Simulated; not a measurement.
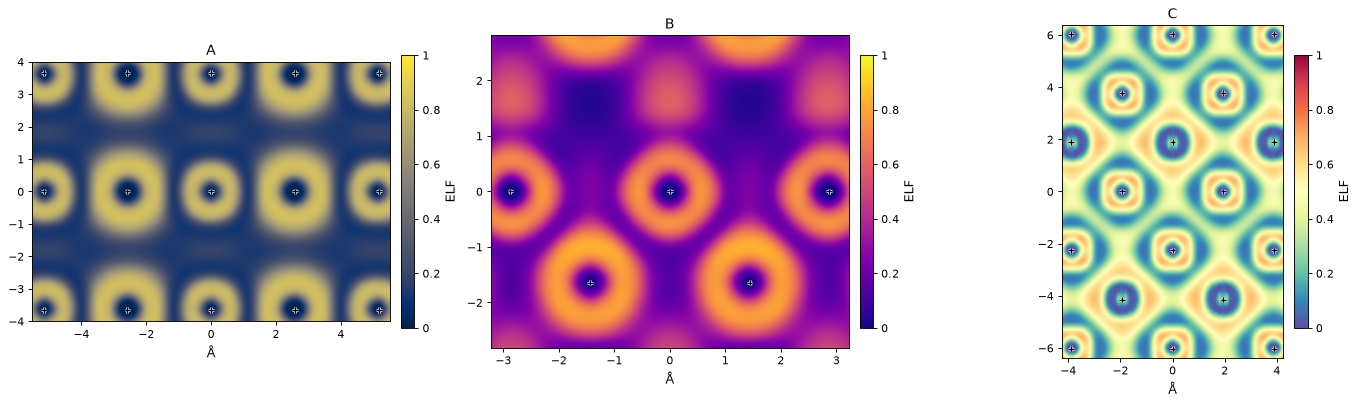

The electron localisation function of 3 systems, each on a plane through atoms (crosses mark nuclei in the plane).

These are results of DFT PBEsol, scalar-relativistic, plane waves, PAW, not measurements.

System 1: ZrS, the (001) plane of the calculation cell. Space group Fm-3m.

```
Zr S
1.0
     5.16615    0.00000    0.00000
     0.00000    2.58308   -2.58308
     0.00000    7.74923    7.74923
Zr S
6 6
Direct
  0.00000 0.00000 0.33333
  0.50000 0.50000 0.50000
  0.00000 0.00000 0.66667
  0.50000 0.50000 0.83333
  0.00000 0.00000 0.00000
  0.50000 0.50000 0.16667
  0.50000 0.00000 0.33333
  0.00000 0.50000 0.50000
  0.50000 0.00000 0.66667
  0.00000 0.50000 0.83333
  0.50000 0.00000 0.00000
  0.00000 0.50000 0.16667
```

System 2: WN, the (110) plane of the conventional cell. Space group P-6m2; computed without spin polarisation.

System 3: TiAl2, the (001) plane of the conventional cell. Space group Cmmm; computed without spin polarisation.

```
Ti Al
1.0
     3.90067    0.00000    0.00000
     0.00000   12.05255    0.00000
     0.00000    0.00000    3.97242
Ti Al
4 8
Direct
  0.00000 0.34378 0.00000
  0.50000 0.84378 0.00000
  0.00000 0.65622 0.00000
  0.50000 0.15622 0.00000
  0.00000 0.00000 0.00000
  0.50000 0.50000 0.00000
  0.00000 0.17290 0.50000
  0.50000 0.67290 0.50000
  0.00000 0.82710 0.50000
  0.50000 0.32710 0.50000
  0.00000 0.50000 0.50000
  0.50000 0.00000 0.50000
```

Question: Match each panel to its system.

Answer: Panel A is system 1, ZrS: the plane holds Zr and S. Zr–S (2.58 Å): the ELF peaks at about 0.85 in the valence shell of S, 0.8 Å from its nucleus, and is about 0.25 at the midpoint: no shared electron pair shows on this line. Panel B is system 2, WN: the plane holds W and N. W–N (2.18 Å): the ELF peaks at about 0.80 in the valence shell of N, 0.7 Å from its nucleus, and is about 0.25 at the midpoint. Panel C is system 3, TiAl2: the plane holds Ti and Al. Ti–Al (2.71 Å): the ELF is about 0.35 at the midpoint.

Wall times: PBEsol cell relaxation (2 atoms), 78 s on one thread; PBEsol single point (2 runs, 6 to 12 atoms), 53 s to 2.5 min each on 1 to 2 threads. They ran on various AMD EPYC, Arm Neoverse and Intel Xeon processors. Launch command of the longest: `dft run input.yaml --threads 1 --pin off --max-ram 2560MiB --backend cpu --events-out ev --progress --plain --runs-dir out`. The times give a sense of scale, and aren't a controlled comparison. The hosts were shared, and the program was a development build.
